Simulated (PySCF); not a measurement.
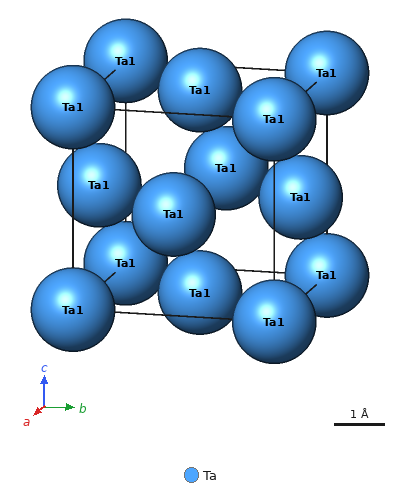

Fig. 1: The input geometry (spheres-only view of the cell 4 times as large as that of the calculation, set on its symmetry axes, seen slightly off an axis; atoms are numbered from 1 in the order of the input). An atom can appear more than once, as a periodic image.

## Ta: converge calculation

Ta (Fm-3m, 1 atom in the cell), computed with Kohn-Sham DFT of a periodic cell in Gaussian orbitals, PBE, DZVP-MOLOPT-SR/GTH-PBE, no spin polarisation (PySCF 2.14.0).

The structure derives from an entry of the Crystallography Open Database. It belongs to a series of runs on one base structure; here: density cutoff = 132.

### Log
```
UserWarning: Electron number 13 and spin 0 are not consistent in cell

  warnings.warn('Electron number %d and spin %d are not consistent '
Discarded 0 diffused primitive functions, 0 contracted functions
time reversal: False
k-points in IBZ                         weights
  0:  0.000000,  0.000000,  0.000000    1/64
  1:  0.500000,  0.500000,  0.000000    3/64
  2:  0.500000,  0.500000,  0.500000    4/64
  3:  0.750000,  0.500000,  0.250000    6/64
  4:  0.750000,  0.750000,  0.000000    6/64
  5:  0.750000,  0.750000,  0.250000    24/64
  6:  0.750000,  0.750000,  0.500000    12/64
  7:  0.750000,  0.750000,  0.750000    8/64

******** <class 'pyscf.pbc.scf.smearing.SmearingKsymAdaptedKRKS'> ********
method = SmearingKsymAdaptedKRKS
initial guess = minao
damping factor = 0
level_shift factor = 0
DIIS = <class 'pyscf.scf.diis.CDIIS'>
diis_start_cycle = 1
diis_space = 8
diis_damp = 0
SCF conv_tol = 1e-07
SCF conv_tol_grad = None
SCF max_cycles = 60
direct_scf = True
direct_scf_tol = 1e-13

******** PBC SCF flags ********
N kpts (BZ) = 64
N kpts (IBZ) = 8
Exchange divergence treatment (exxdiv) = ewald
    madelung (= occupied orbital energy shift) = 0.1437324955469455
    Total energy shift due to Ewald probe charge = -1/2 * Nelec*madelung = -0.934261221055
DF object = <pyscf.pbc.df.fft.FFTDF object>
XC functionals = pbe
small_rho_cutoff = 0
Uniform grid, mesh = [31 31 31]
Set gradient conv threshold to 0.000316228
nelec by numeric integration = 13.000003140566434
init E= -58.7446242869678
    sigma = 0.00183747  Optimized mu = 0.681474464369  entropy = 0.384080559812
nelec by numeric integration = 12.99999999999996
    Total E(T) = -58.2027338282159  Free energy = -58.2034395647221  E0 = -58.203086696469
cycle= 1 E= -58.2027338282159  delta_E= 0.542  |g|= 0.667  |ddm|= 13.7
    sigma = 0.00183747  Optimized mu = 0.643269193781  entropy = 0.391387741277
nelec by numeric integration = 12.99999999999996
    Total E(T) = -58.218704097547  Free energy = -58.21942326078  E0 = -58.2190636791635
cycle= 2 E= -58.218704097547  delta_E= -0.016  |g|= 0.362  |ddm|= 10.8
    sigma = 0.00183747  Optimized mu = 0.657709695812  entropy = 0.384267122666
nelec by numeric integration = 12.999999999999961
    Total E(T) = -58.2262682182154  Free energy = -58.2269742975252  E0 = -58.2266212578703
cycle= 3 E= -58.2262682182154  delta_E= -0.00756  |g|= 0.00553  |ddm|= 3.33
    sigma = 0.00183747  Optimized mu = 0.657337763602  entropy = 0.384280815682
nelec by numeric integration = 12.999999999999961
    Total E(T) = -58.2262698680865  Free energy = -58.2269759725569  E0 = -58.2266229203217
cycle= 4 E= -58.2262698680865  delta_E= -1.65e-06  |g|= 3.72e-05  |ddm|= 0.0519
    sigma = 0.00183747  Optimized mu = 0.657339845184  entropy = 0.384280696778
nelec by numeric integration = 12.999999999999961
    Total E(T) = -58.2262698683929  Free energy = -58.2269759726448  E0 = -58.2266229205188
cycle= 5 E= -58.2262698683929  delta_E= -3.06e-10  |g|= 3.26e-07  |ddm|= 0.000537
    sigma = 0.00183747  Optimized mu = 0.657339828085  entropy = 0.384280697493
nelec by numeric integration = 12.999999999999954
    Total E(T) = -58.2262698683915  Free energy = -58.2269759726447  E0 = -58.2266229205181
Extra cycle  E= -58.2262698683915  delta_E= 1.36e-12  |g|= 1.86e-07  |ddm|= 9.96e-06
converged SCF energy = -58.2262698683915
levels (eV)
k  0.0000  0.0000  0.0000   -49.481 -15.734 -15.734 -15.734 9.967 18.556 18.556 18.556 21.572 21.572 32.490 38.006
k  0.5000  0.5000  0.0000   -49.363 -16.678 -16.097 -16.097 13.675 14.749 21.049 23.879 24.587 24.587 30.509 30.573
k  0.5000  0.5000  0.5000   -49.392 -16.742 -15.868 -15.868 13.473 18.333 18.333 18.759 23.902 23.902 28.210 33.278
k  0.7500  0.5000  0.2500   -49.363 -16.394 -16.394 -16.111 15.296 16.911 16.911 20.025 24.594 28.021 28.608 28.608
k  0.7500  0.7500  0.0000   -49.422 -16.232 -15.918 -15.918 12.746 16.259 18.794 20.505 20.505 22.594 36.809 36.809
k  0.7500  0.7500  0.2500   -49.378 -16.571 -16.136 -15.984 14.684 16.061 17.820 20.378 24.096 25.179 28.047 34.093
k  0.7500  0.7500  0.5000   -49.393 -16.462 -16.160 -15.869 14.654 16.884 17.140 19.861 21.200 25.153 30.697 33.804
k  0.7500  0.7500  0.7500   -49.437 -16.255 -15.801 -15.801 12.054 17.377 18.957 18.957 21.598 21.598 32.834 35.813
Mulliken charges [-0.]
 ** Mulliken pop on meta-lowdin orthogonal AOs **
 ** Mulliken pop  **
pop of  0 Ta 5s           1.99998
pop of  0 Ta 6s           0.97820
pop of  0 Ta 7s           0.01065
pop of  0 Ta 5px          1.99976
pop of  0 Ta 5py          1.99976
pop of  0 Ta 5pz          1.99976
pop of  0 Ta 6px          0.01509
pop of  0 Ta 6py          0.01509
pop of  0 Ta 6pz          0.01509
pop of  0 Ta 5dxy         0.88307
pop of  0 Ta 5dyz         0.88307
pop of  0 Ta 5dz^2        0.62655
pop of  0 Ta 5dxz         0.88307
pop of  0 Ta 5dx2-y2      0.62655
pop of  0 Ta 6dxy         0.01135
pop of  0 Ta 6dyz         0.01135
pop of  0 Ta 6dz^2        0.01050
pop of  0 Ta 6dxz         0.01135
pop of  0 Ta 6dx2-y2      0.01050
pop of  0 Ta 5f-3         0.00126
pop of  0 Ta 5f-2         0.00291
pop of  0 Ta 5f-1         0.00086
pop of  0 Ta 5f+0         0.00186
pop of  0 Ta 5f+1         0.00086
pop of  0 Ta 5f+2         0.00026
pop of  0 Ta 5f+3         0.00126
 ** Mulliken atomic charges  **
charge of    0Ta =     -0.00000
```

The run was set up as follows.

### The input
```python
import json
import numpy as np
from pyscf.pbc import gto, scf, dft, df

cell = gto.Cell()
cell.basis = 'DZVP-MOLOPT-SR-GTH-q13'
cell.pseudo = 'GTH-PBE-q13'
cell.fromfile('Ta.xyz')
cell.ke_cutoff = 132  # hartree
cell.exp_to_discard = 0.02
cell.precision = 1e-08
cell.space_group_symmetry = True
cell.symmorphic = False
cell.max_memory = 2940  # MB
cell.verbose = 4
cell.build()

res = {}
kpts = cell.make_kpts([4, 4, 4], space_group_symmetry=True, time_reversal_symmetry=True)
cell.space_group_symmetry = False  # the mesh holds the operations; no search on the supercells of the integral code
mf = dft.KRKS(cell, kpts, xc='pbe')
mf = mf.multigrid_numint()
mf = mf.smearing(sigma=0.00183747, method='fermi')  # hartree
mf.conv_tol = 1e-07
mf.max_cycle = 60

mf.kernel()
res.update(converged=bool(mf.converged), e_tot=mf.e_tot, nelec=cell.nelectron, nao=cell.nao, mesh=list(map(int, cell.mesh)), a=cell.lattice_vectors().tolist(), coords=cell.atom_coords().tolist(),
           mo_energy=[np.real(x).tolist() for x in mf.mo_energy], mo_occ=[np.real(x).tolist() for x in mf.mo_occ])
res.update(e_free=mf.e_free, e_zero=mf.e_zero)
res.update(kpts=kpts.kpts_scaled_ibz.tolist(), weights=kpts.weights_ibz.tolist())
res['parts'] = {k: float(np.real(v)) for k, v in mf.scf_summary.items() if np.isscalar(v)}
json.dump(res, open('results.json', 'w'))
if not mf.converged:
    raise SystemExit('SCF not converged')

print('levels (eV)')
for i, kp in enumerate(res['kpts'][:40]):
    print('k %7.4f %7.4f %7.4f  ' % tuple(kp), ' '.join('%.3f' % (x * 27.211386) for x in res['mo_energy'][i][:12]))

mf = mf.to_khf()  # unfold to the whole mesh
kpts = mf.kpts
# Mulliken populations
dm, s = np.asarray(mf.make_rdm1()), np.asarray(mf.get_ovlp())
sites = cell.aoslice_by_atom()[:, 2:]
tot = np.einsum('kij,kji->i', dm, s).real / len(kpts)
res['mulliken'] = [cell.atom_charge(i) - tot[a0:a1].sum() for i, (a0, a1) in enumerate(sites)]
print('Mulliken charges', np.round(res['mulliken'], 5))
res['meta_lowdin'] = mf.mulliken_meta()[1].tolist()
res['done'] = True
json.dump(res, open('results.json', 'w'))
```

### File Ta.xyz
```
1
Lattice="0.0000000000 2.1100000000 2.1100000000 2.1100000000 0.0000000000 2.1100000000 2.1100000000 2.1100000000 0.0000000000" Properties=species:S:1:pos:R:3 pbc="T T T"
Ta     0.0000000000      0.0000000000      0.0000000000
```

Launch command:
```bash
OMP_NUM_THREADS=2 python -u run.py > log
```

### Results in brief

- outcome: converged
- space group (tolerance 0.01 Å): Fm-3m (225)
- electrons treated: 13
- free energy: −1584.4367 eV
- total energy: −1584.4175 eV
- Fermi energy: 17.887 eV
- gap on the k-point mesh: none (metallic)
- hardware: 2 threads of Arm Neoverse V1, 24 GiB of memory available, shared host
- wall time: 89 s (CPU time 2.8 min)
- peak memory: 0.89 GiB

### Remarks

Points of doubt noted for this run: coarse mesh. Spin–orbit coupling is left out, which matters for Ta. The k-point mesh may be coarse for a cell of this size, so the results may not be converged.
